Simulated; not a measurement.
**AlAs: a failed or faulty run and its cure**

System: AlAs (P6₃mc, 4 atoms in the cell).
Method of the first run: DFT, PBEsol, plane waves, PAW, PAW set soft_1, no spin polarisation.

The structure derives from a Materials Project entry. The run did not end well. Text and figures count atoms from 1; the logs count them from 0 in places.

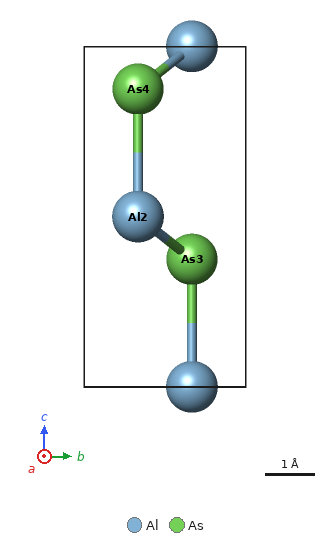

Figure 1. The input geometry (ball-and-stick view of the cell of the calculation, along the a axis; atoms are numbered from 1 in the order of the input). Near neighbours in the crystal (not all of them lie inside the picture): Al has 4 As at 2.40 to 2.64 Å; As has 4 Al at 2.40 to 2.64 Å.

### Input file, the first run
```yaml
crystal:
  lattice:
    - [3.8632237133, 0.0, 0.0]
    - [-1.9316118567, 3.3456498763, 0.0]
    - [0.0, 0.0, 7.0402636767]
  atoms:
    - { symbol: Al, position: [0.3333333333, 0.6666666667, 0.0007340027] }
    - { symbol: Al, position: [0.6666666667, 0.3333333333, 0.5007340027] }
    - { symbol: As, position: [0.3333333333, 0.6666666667, 0.3752659973] }
    - { symbol: As, position: [0.6666666667, 0.3333333333, 0.8752659973] }
basis:
  ecutwfc: 420
kpoints:
  mp_grid: { grid: [9, 9, 4] }
hamiltonian:
  xc: pbesol
  pseudopotentials: { kind: paw, paw: { folder: soft_1 } }
scf:
  occupations: { method: gaussian, width: 0.05 }
  max_iter: 1
output:
  forces: true
  eigenvalues: true
  stress: true
```

Command:
```bash
dft run input.yaml --threads 1 --pin off --max-ram 2048MiB --backend cpu --events-out ev --progress --plain --runs-dir out
```

Hardware: 1 thread of Arm Neoverse N1, 54 GiB of memory available, shared host.

### Output, shortened to warnings, some set-up lines, iterations and results (the first run)
```
Warning: [file] the record states the generating functional pbe (its physics header spells it `PBE`), which answers neither for hamiltonian.xc's functional nor for the pbesol family's — results may be inconsistent (PPs are generated against a specific XC)
Warning: [file] the record states the generating functional pbe (its physics header spells it `PBE`), which answers neither for hamiltonian.xc's functional nor for the pbesol family's — results may be inconsistent (PPs are generated against a specific XC)
Error: did not converge after 1 iterations: dr2 = 1.50e0 (threshold 1.00e-7), under the density mixer `msr1`, which `scf.mixing.algorithm: auto` chose by the deck's other keys (type `scf.mixing.algorithm: msr1` to keep it); raise `scf.max_iter`, which need not help a stalled SCF, or adjust the mixing (`scf.mixing`) or, under a smearing, its width (`scf.occupations.width`, in either direction: …
Basis set: ecut = 420 eV, 1787 PW (Γ), exchange–correlation on 54×54×96 points (8 copies of the dense FFT grid, shifted against one another)
Symmetry: 12 space group operations
k-points: 36 of 324 (time reversal used)
Initial density: superposition of atomic densities (chi_scale 0.1, normalization cell, long waves kept (reshape's long-wave potential 0.00 eV rms))
[...]
SCF iter   1: F=—  HF=-10677.026510 eV  |F-HF|=—  |Δ(HF+E_count)|=         —  Δρ=3.74e-2  dr2=1.50e0  ethr=3.10e-3  ⟨swp⟩=4.3  Hψ=7978  notcnv=0
preconditioner: auto → Resta (q_TF=auto, 2.338 Å⁻¹)  ε∞=4.3  [insulator: Δε(μ)=1.649 eV  Ē_g=8.558 eV  σ=0.050 eV  W_gap=1.00  n_scr=22 (ndim 8)  ℏωp=15.6 eV  f_vac=0.000  D(μ)=0.00/eV (n_scr^D=0)  ε∞_Penn≈4.3]
[...]
```

Q: What should be changed in this input?

A: This input holds a deliberate fault: too few SCF iterations. The cap is below what the field needs. The run did not converge: “did not converge after 1 iterations: dr2 = 1.50e0 (threshold 1.00e-7), under the density mixer `msr1`, which `scf.mixing.algorithm: auto` chose by the deck's other keys (type `scf.mixing.algorithm: msr1` to keep it) …” Its last values are not results. Warnings of the run: the PAW datasets were made with another functional.

A run of the same system that converges differs from this input as follows (lines with − go, lines with + come):
```diff
-  max_iter: 1
```

### Output, shortened to warnings, some set-up lines, iterations and results (the second run)
```
Warning: [file] the record states the generating functional pbe (its physics header spells it `PBE`), which answers neither for hamiltonian.xc's functional nor for the pbesol family's — results may be inconsistent (PPs are generated against a specific XC)
Warning: [file] the record states the generating functional pbe (its physics header spells it `PBE`), which answers neither for hamiltonian.xc's functional nor for the pbesol family's — results may be inconsistent (PPs are generated against a specific XC)
Basis set: ecut = 420 eV, 1787 PW (Γ), exchange–correlation on 54×54×96 points (8 copies of the dense FFT grid, shifted against one another)
Symmetry: 12 space group operations
k-points: 36 of 324 (time reversal used)
Initial density: superposition of atomic densities (chi_scale 0.1, normalization cell, long waves kept (reshape's long-wave potential 0.00 eV rms))
[...]
SCF iter   1: F=—  HF=-10677.027212 eV  |F-HF|=—  |Δ(HF+E_count)|=         —  Δρ=3.73e-2  dr2=1.49e0  ethr=3.10e-3  ⟨swp⟩=6.1  Hψ=3911  notcnv=0
SCF iter   2: F=—  HF=-10676.728626 eV  |F-HF|=—  |Δ(HF+E_count)|=   2.99e-1  Δρ=2.16e-2  dr2=4.74e-1  ethr=3.10e-3  ⟨swp⟩=1.9  Hψ=1199  notcnv=0
SCF iter   3: F=—  HF=-10676.599933 eV  |F-HF|=—  |Δ(HF+E_count)|=   1.29e-1  Δρ=2.83e-3  dr2=9.32e-3  ethr=1.32e-3  ⟨swp⟩=3.0  Hψ=1584  notcnv=0
SCF iter   4: F=—  HF=-10676.592019 eV  |F-HF|=—  |Δ(HF+E_count)|=   7.91e-3  Δρ=1.64e-3  dr2=2.63e-3  ethr=2.59e-5  ⟨swp⟩=2.1  Hψ=1658  notcnv=0
SCF iter   5: F=—  HF=-10676.593286 eV  |F-HF|=—  |Δ(HF+E_count)|=   1.27e-3  Δρ=3.30e-4  dr2=1.72e-4  ethr=7.30e-6  ⟨swp⟩=2.0  Hψ=924  notcnv=0
SCF iter   6: F=—  HF=-10676.593429 eV  |F-HF|=—  |Δ(HF+E_count)|=   1.43e-4  Δρ=8.11e-5  dr2=6.54e-6  ethr=4.77e-7  ⟨swp⟩=3.0  Hψ=1440  notcnv=0
SCF iter   7: F=—  HF=-10676.593444 eV  |F-HF|=—  |Δ(HF+E_count)|=   1.54e-5  Δρ=1.49e-5  dr2=1.44e-7  ethr=1.82e-8  ⟨swp⟩=3.0  Hψ=1440  notcnv=0
SCF iter   8: F=-10676.593445 eV  HF=-10676.593445 eV  |F-HF|=6.36e-9  |Δ(HF+E_count)|=   1.59e-7  Δρ=2.96e-6  dr2=8.27e-9  ethr=2.78e-10  ⟨swp⟩=5.2  Hψ=3227  notcnv=0
SCF 1 converged in 8 iterations: F = -10676.593445 eV  dr2 = 8.27e-9
SCF converged after 8 iterations
Free energy (F): -10676.593445 eV
Harris-Foulkes:  -10676.593445 eV  (|F-HF|=6.36e-9)
Internal energy: -10676.593445 eV  (E = F + TS)
E sigma→0 (E₀):  -10676.593445 eV
Fermi energy:    6.820209 eV
--- Per-component energies (eV) ---
  E_band       = -547.322143
  E_kinetic    = 241.976524
  E_local      = -4782.785679  (includes V_loc(G=0)·N_el)
  E_nonlocal   = -763.456900
  E_hartree    = 2598.658306
  E_xc         = -214.922597
  E_vxc        = -206.395975  (∫ρ·V_xc dr)
  E_paw        = -4856.103827  (= ΣΔE_a)
  E_vpaw       = -233.976599  (= ΣTr[D̂ρ^β])
  E_aug_tail   = -0.000023  (compensation charges beyond the density's cutoff)
  E_ewald      = -2901.930387
  E_core_change = 1.971139  (= ΣΔE_core)
  E_smearing   = -0.000000  (= −TS)
  E_closure    = -0.000000  (closes the sum)
  Σ components = -10676.593445   (vs F -10676.593445, Δ=0.00e0)
--- Forces (eV/Å), atoms counted from 1 ---
  atom   1  Al     0.00000000    -0.00000000     0.64665697
  atom   2  Al    -0.00000000     0.00000000     0.64665697
  atom   3  As     0.00000000     0.00000000    -0.64668593
  atom   4  As    -0.00000000    -0.00000000    -0.64668593
  max |Σ_I F_I| component: 5.79e-5 eV/Å
--- Stress (GPa, compression-positive) ---
        6.033024      -0.000000      -0.000000
       -0.000000       6.033024       0.000000
       -0.000000      -0.000000      -8.081433
  P = ⅓ Tr σ = 1.3282 GPa (13.282 kbar)
```

### The two runs side by side

```csv
quantity,the first run,the second run
outcome,not converged,converged
free energy per atom (eV),–,−2669.1484
gap on the mesh (eV),–,1.19
pressure (GPa),–,1.33
volume per atom (Å³),–,22.75
largest force (eV/Å),–,0.647
SCF iterations,–,8
irreducible k-points,–,36
plane waves at Γ,–,1787
wall time (shared host),6 s,13 s
```

Notes on the second run: Warnings of the run: the PAW datasets were made with another functional.
